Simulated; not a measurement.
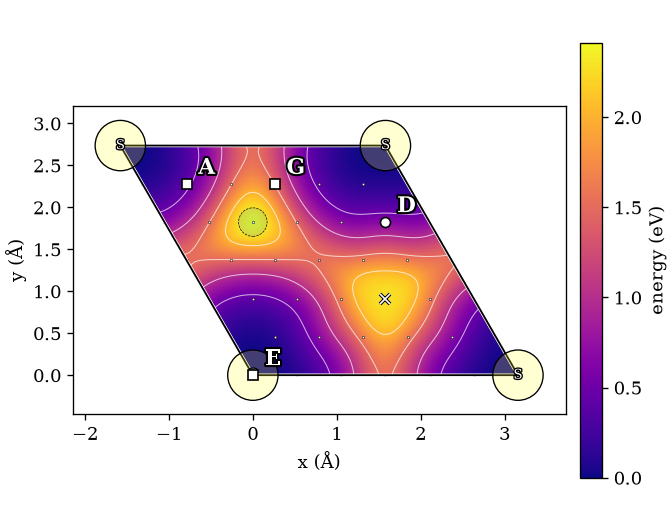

N on a two-dimensional sheet of WS₂ (12 atoms of substrate and one adsorbate in a 2 × 2 cell). N is moved over the surface cell; relaxed at each place: the height of the adsorbate's atoms; substrate rigid; the origin of the map has the adsorbate above S9. Places are given modulo a cell vector. The map is drawn in real space over the plane of the surface. The grid has 6 × 6 points; 9 points were computed and 26 follow by symmetry. At 1 point there is no value. Places are given in fractions of the 1 × 1 surface cell. Energies are in eV, from the lowest grid point. All numbers below come from an electronic-structure code, DFT PBE+D3(BJ), scalar-relativistic, plane waves, PAW. Settings: cutoff 420 eV, k-mesh 6×6×1, gaussian smearing 0.05 eV, spin-polarised.

Drawn: a smooth colour map with a few white contour lines, crosses at grid points without a value, dots at the grid points, labelled circles for the atoms of the top layer and small ones for the second layer, the outline of one cell of the plane, lettered points. Between grid points the surface is interpolated.

Q: Is D the lowest point of the computed grid?

A: No. D lies 0.68 eV above the lowest grid point, which is at the top site over a surface S atom, (0/6, 0/6) of the cell vectors.

Q: What kind of point is each of D, E, G: minimum, saddle, maximum or slope?

A: D: on a slope; E: minimum; G: on a slope. (In these two coordinates alone; a stationary point may lie a little off the grid point.)

PAW datasets: the set soft_1.

Cost: the run behind this (13 atoms in its input) needed 27 min of wall time on 4 threads of Arm Neoverse V2. Launch command: `dft run input.yaml --threads 4 --pin off --max-ram 12288MiB --backend cpu --events-out ev --progress --plain --runs-dir out`. The host was shared with other jobs. The program was a development build.
